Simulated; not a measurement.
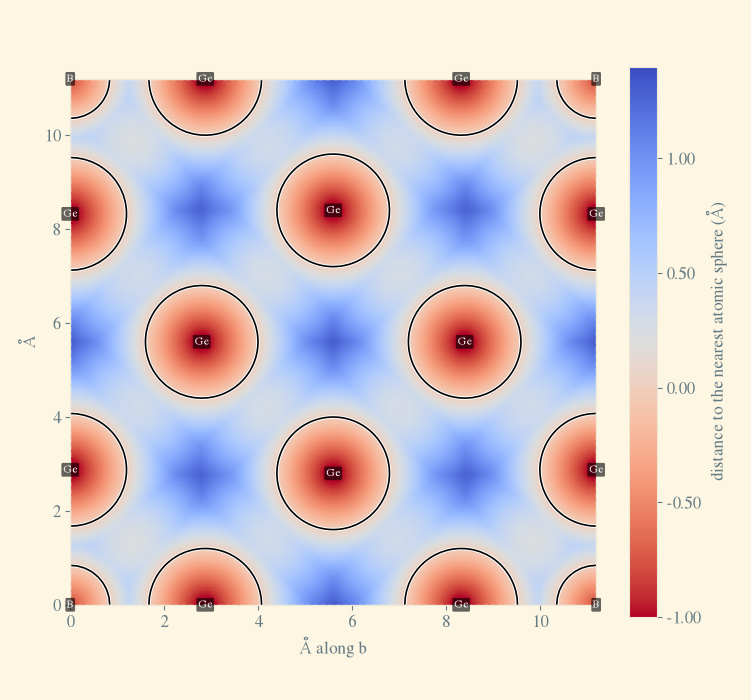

Map of the distance to the nearest atomic sphere in Si$_{16}$Ge$_{16}$B (I-43m, No. 217), computed on the section x = 0.000 (parallel to b and c; the dashed line is one cell). The black line marks the spheres' surfaces; positive values are empty space; unlabelled circles belong to atoms above or below the section.

Atoms are hard spheres with covalent radii (Cordero): Si 1.11 Å, Ge 1.20 Å, B 0.84 Å.

Origin of the cell: the geometry relaxed in a fixed cell with DFT PBE, scalar-relativistic, plane waves, PAW.

```
Si Ge B
1.0
    11.19648    0.00000    0.00000
     0.00000   11.19648    0.00000
     0.00000    0.00000   11.19648
Si Ge B
32 32 2
Direct
  0.37292 0.87678 0.37292
  0.88147 0.11853 0.11853
  0.37292 0.37292 0.87678
  0.12708 0.12708 0.37678
  0.37678 0.12708 0.12708
  0.62708 0.37292 0.12322
  0.62708 0.12322 0.37292
  0.87678 0.37292 0.37292
  0.12708 0.37678 0.12708
  0.37292 0.62708 0.12322
  0.88147 0.88147 0.88147
  0.11853 0.11853 0.88147
  0.37292 0.12322 0.62708
  0.11853 0.88147 0.11853
  0.12322 0.62708 0.37292
  0.12322 0.37292 0.62708
  0.87292 0.37678 0.87292
  0.38147 0.61853 0.61853
  0.87292 0.87292 0.37678
  0.62708 0.62708 0.87678
  0.87678 0.62708 0.62708
  0.12708 0.87292 0.62322
  0.12708 0.62322 0.87292
  0.37678 0.87292 0.87292
  0.62708 0.87678 0.62708
  0.87292 0.12708 0.62322
  0.38147 0.38147 0.38147
  0.61853 0.61853 0.38147
  0.87292 0.62322 0.12708
  0.61853 0.38147 0.61853
  0.62322 0.12708 0.87292
  0.62322 0.87292 0.12708
  0.75000 0.50000 0.00000
  0.75266 0.24734 0.24734
  0.75000 0.00000 0.50000
  0.50000 0.75000 0.00000
  0.25266 0.25266 0.25266
  0.00000 0.00000 0.74330
  0.00000 0.74330 0.00000
  0.25670 0.00000 0.00000
  0.50000 0.00000 0.75000
  0.24734 0.75266 0.24734
  0.74330 0.00000 0.00000
  0.00000 0.25670 0.00000
  0.24734 0.24734 0.75266
  0.00000 0.00000 0.25670
  0.00000 0.75000 0.50000
  0.00000 0.50000 0.75000
  0.25000 0.00000 0.50000
  0.25266 0.74734 0.74734
  0.25000 0.50000 0.00000
  0.00000 0.25000 0.50000
  0.75266 0.75266 0.75266
  0.50000 0.50000 0.24330
  0.50000 0.24330 0.50000
  0.75670 0.50000 0.50000
  0.00000 0.50000 0.25000
  0.74734 0.25266 0.74734
  0.24330 0.50000 0.50000
  0.50000 0.75670 0.50000
  0.74734 0.74734 0.25266
  0.50000 0.50000 0.75670
  0.50000 0.25000 0.00000
  0.50000 0.00000 0.25000
  0.00000 0.00000 0.00000
  0.50000 0.50000 0.50000
```

> Where is the largest hole in this section, and how large is it?

At 0.000, 0.500, 0.500 (fractional), where the distance reaches 1.33 Å; it is enclosed by 4 Si (then 6 Ge) in a tetrahedral arrangement. It is the largest hole of the crystal.

> How much of the crystal lies outside the spheres?

About 70 % of the cell's volume, and 69 % of this section's area.

> What can pass through?

The largest sphere that fits anywhere has a diameter of 2.66 Å; the largest that can travel through the crystal, about 2.1 Å.

The PBE relaxation behind this (33 atoms in its input) took 2.2 min of wall time on 4 threads (processor not recorded). Command: `dft run input.yaml --threads 4 --pin off --max-ram 6144MiB --backend cpu --events-out ev --progress --plain --runs-dir out`. The program was a development build.
